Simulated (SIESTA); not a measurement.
# PtSe$_{2}$: 7 runs along one coordinate

System: PtSe$_{2}$ (3 atoms in the cell).
Method: Kohn-Sham DFT of a periodic cell, PBEsol, PseudoDojo 0.4 standard, converted to PSML, no spin polarisation (SIESTA 5.4.2).

The 7 runs differ only in the geometry, by an even scaling of the cell at fixed fractional positions. The structure derives from an entry of the Crystallography Open Database.

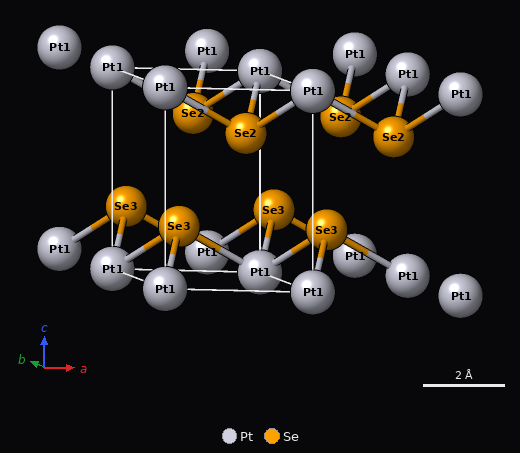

Figure 1. The structure of run 4 (ball-and-stick view of the cell of the calculation, repeated 2 × 2 × 1, seen slightly off an axis; atoms are numbered from 1 in the order of the input). An atom can appear more than once, as a periodic image.

**Input of run 4**
```
SystemName                      Sudovikovite
SystemLabel                     PtSe2
NumberOfSpecies                 2
NumberOfAtoms                   3
%block ChemicalSpeciesLabel
  1  78 Pt
  2  34 Se
%endblock ChemicalSpeciesLabel

LatticeConstant                 1.0 Ang
%block LatticeVectors
     3.7240000000     0.0000000000     0.0000000000
    -1.8620000000     3.2250786037     0.0000000000
     0.0000000000     0.0000000000     5.0620000000
%endblock LatticeVectors
AtomicCoordinatesFormat         Fractional
%block AtomicCoordinatesAndAtomicSpecies
     0.0000000000     0.0000000000     0.0000000000  1  Pt
     0.6666666667     0.3333333333     0.7500000000  2  Se
     0.3333333333     0.6666666667     0.2500000000  2  Se
%endblock AtomicCoordinatesAndAtomicSpecies

%block kgrid.MonkhorstPack
    8   0   0  0.0
    0   8   0  0.0
    0   0   5  0.0
%endblock kgrid.MonkhorstPack
XC.Functional                   GGA
XC.Authors                      PBEsol
PAO.BasisSize                   DZP
PAO.EnergyShift                 0.003 Ry
Mesh.Cutoff                     800 Ry
OccupationFunction              FD
ElectronicTemperature           0.05 eV
MaxSCFIterations                120
SCF.MustConverge                false
SCF.Mixer.Method                Pulay
SCF.Mixer.Weight                0.25
SCF.Mixer.History               8
SCF.DM.Tolerance                5.0e-05
SCF.H.Tolerance                 1.0e-03 eV
WriteForces                     true
Charge.Mulliken                 end
Charge.Hirshfeld                end
Charge.Voronoi                  end
SaveRho                         true
SaveElectrostaticPotential      true
%block PAO.Basis
  Pt 5
  n=5 0 2
    2.732 0.000
  n=6 0 2
    7.268 0.000
  n=5 1 2
    3.260 0.000
  n=6 1 1
    7.268
  n=5 2 2
    5.669 0.000
  Se 4
  n=4 0 2
    5.129 0.000
  n=4 1 2
    6.708 0.000
  n=3 2 2
    2.662 0.000
  n=4 2 1
    6.708
%endblock PAO.Basis
```

Command:
```bash
siesta < PtSe2.fdf > PtSe2.out 2>&1
```

Run 2 has the same physical settings and fractional positions; its lattice vectors (Å) are:
```
   3.673670    0.000000    0.000000
  -1.836835    3.181491    0.000000
   0.000000    0.000000    4.993586
```

**Results, with one run withheld**

```tsv
run	volume per atom (Å³)	free energy per atom, from the lowest run given (meV)	pressure (GPa)
1	19.049	107.08	17.47
2	19.455	?	?
3	19.860	39.10	9.78
4	20.265	18.59	6.53
5	20.671	5.84	3.61
6	21.076	0.00	1.04
7	21.481	0.32	−1.27
```

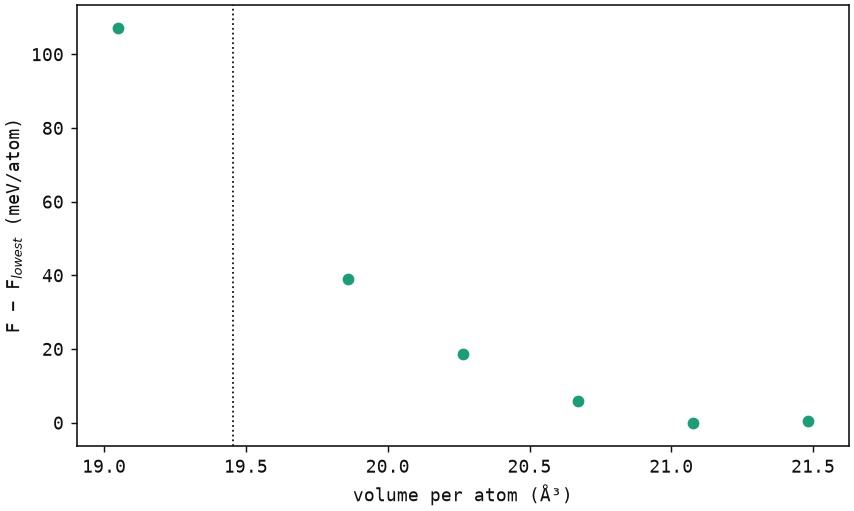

Figure 2. Free energy per atom of the runs given; the dotted line marks run 2.

Estimate the energy of run 2 from the others.

A cubic polynomial in V^(−2/3) (the Birch–Murnaghan form), fitted to the 6 runs given, misses them by at most 0.02 meV per atom. With x = V^(−2/3) − 0.13406 Å⁻², it reads F = 14.498 + 8132.6 x + 1.1094e+06 x² + 3.4515e+06 x³ (meV per atom). At run 2 it gives 68.20 meV per atom, and the run itself gives 68.38. The slope of the fit gives a pressure −dF/dV of 13.36 GPa there, and the run prints 13.44 GPa. The two needn't agree exactly: the fit is approximate, and the printed stress carries an error of its own. The fit has its minimum at 21.254 Å³ per atom, where V d²F/dV² gives 122 GPa. Cell shape and fractional positions are held, so this is the stiffness under even scaling; the relaxed bulk modulus wasn't computed and can be far lower in a crystal of layers, chains or molecules like this one.

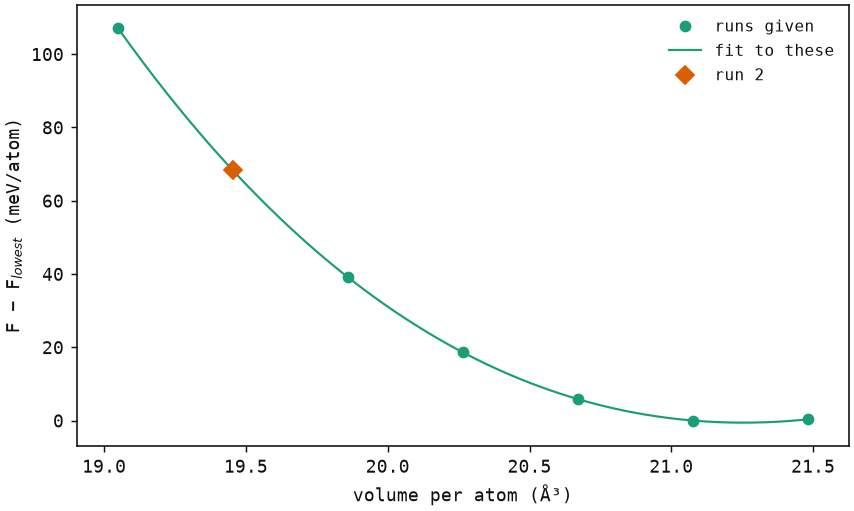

Figure 3. The fit and the withheld run.

**Some lines of the output (run 2)**
```
[...]
outcell: Cell volume (Ang**3)        :     58.3638
stepf: Fermi-Dirac step function
siesta: Etot    =    -10133.148606
siesta: FreeEng =    -10133.148608
        iscf     Eharris(eV)        E_KS(eV)     FreeEng(eV)     dDmax    Ef(eV) dHmax(eV)
siesta: E_KS(eV) =           -10142.9003
siesta: E_KS - E_eggbox =    -10142.9003
siesta: Etot    =    -10142.900256
siesta: FreeEng =    -10142.906715
siesta:         Fermi =      -3.515362
siesta: Cell volume =         58.363772 Ang**3
    Orbital volume contribution        =           2.283938 eV
```

Notes: Points of doubt noted for this run: mulliken charges mean little with such far-reaching orbitals. Spin–orbit coupling is left out, which matters for Pt. With a small basis of atomic orbitals these values can differ much from converged plane-wave results.

Run times: 7 timed runs behind this (PBEsol single point; inputs of 3 atoms) took 51 to 59 s of wall time each (median 54 s), on one thread of Arm Neoverse V1. The hosts were shared with other jobs, which can slow a run.
